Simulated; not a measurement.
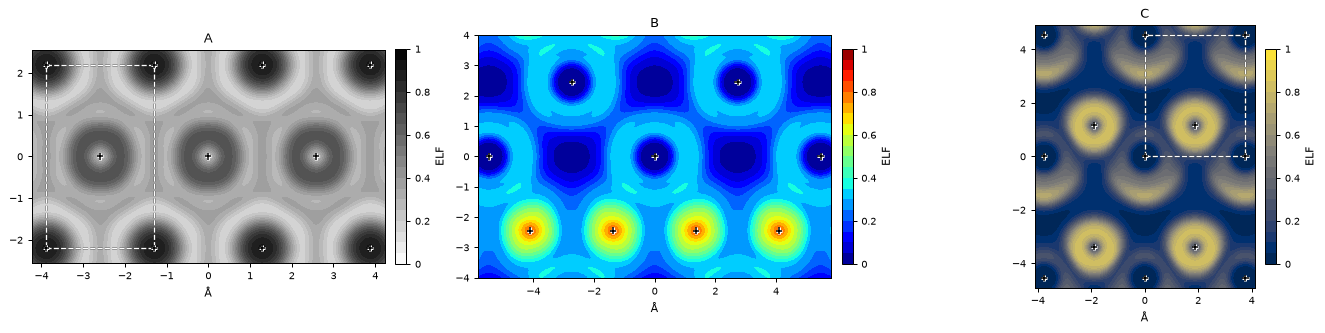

The ELF of 3 systems, each on a plane through atoms (crosses mark nuclei in the plane).

These are results of DFT PBEsol, scalar-relativistic, plane waves, PAW, not measurements.

System 1: MnIr, the (011̄) plane of the conventional cell. Space group P4/mmm; computed pressure about 15 GPa in this cell; spin-polarised.

```
CELL_PARAMETERS angstrom
2.58745 0.00000 0.00000
0.00000 2.58745 0.00000
0.00000 0.00000 3.55868
ATOMIC_POSITIONS crystal
Mn 0.50000 0.50000 0.50000
Ir 0.00000 0.00000 0.00000
```

System 2: SnO, the (010) plane of the conventional cell. Space group P4/nmm; changed on purpose from its base cell (volume × 0.94, shape and atoms relaxed); computed pressure about 3 GPa in this cell.

```xyz
4
Lattice="3.7677 0.0000 0.0000 0.0000 3.7677 0.0000 0.0000 0.0000 4.5566" Properties=species:S:1:pos:R:3 pbc="T T T"
Sn    1.8838    0.0000    1.1565
Sn    0.0000    1.8838    3.4001
O     0.0000    0.0000    0.0000
O     1.8838    1.8838    0.0000
```

System 3: SnAu, the (110) plane of the conventional cell. Space group P6₃/mmc; changed on purpose from its base cell (volume × 0.94, shape and atoms relaxed); computed pressure about 6 GPa in this cell.

```yaml
crystal:
  lattice:
    - [4.23479, 0.00000, 0.00000]
    - [-2.11740, 3.66744, 0.00000]
    - [0.00000, 0.00000, 5.46996]
  atoms:
    - { symbol: Sn, position: [0.33333, 0.66667, 0.25000] }
    - { symbol: Sn, position: [0.66667, 0.33333, 0.75000] }
    - { symbol: Au, position: [0.00000, 0.00000, 0.00000] }
    - { symbol: Au, position: [0.00000, 0.00000, 0.50000] }
```

Q: Match each panel to its system.

A: Panel A is system 1, MnIr: the plane holds Mn and Ir. Mn–Ir (2.55 Å): the ELF is about 0.35 at the midpoint. Panel B is system 3, SnAu: the plane holds Sn and Au. Au–Au (2.73 Å): the ELF is about 0.25 at the midpoint: no localised pair shows between them. Panel C is system 2, SnO: the plane holds Sn and O. Sn–O (2.21 Å): the ELF peaks at about 0.85 in the valence shell of O, 0.6 Å from its nucleus, and is about 0.20 at the midpoint; no shared electron pair shows on this line.

Wall times: PBEsol fixed-volume relaxation (2 runs, 4 atoms), 23 to 90 s each; PBEsol cell relaxation (2 atoms), 3.6 min. They ran on one thread of Intel Xeon 6975P-C (Granite Rapids) or Intel Xeon Platinum 8259CL (Skylake/Cascade Lake). Launch command of the longest: `dft run input.yaml --threads 1 --pin off --max-ram 3072MiB --backend cpu --events-out ev --progress --plain --runs-dir out`. This isn't a like-for-like benchmark. The hosts were shared, so the times are rough. The program was a development build.
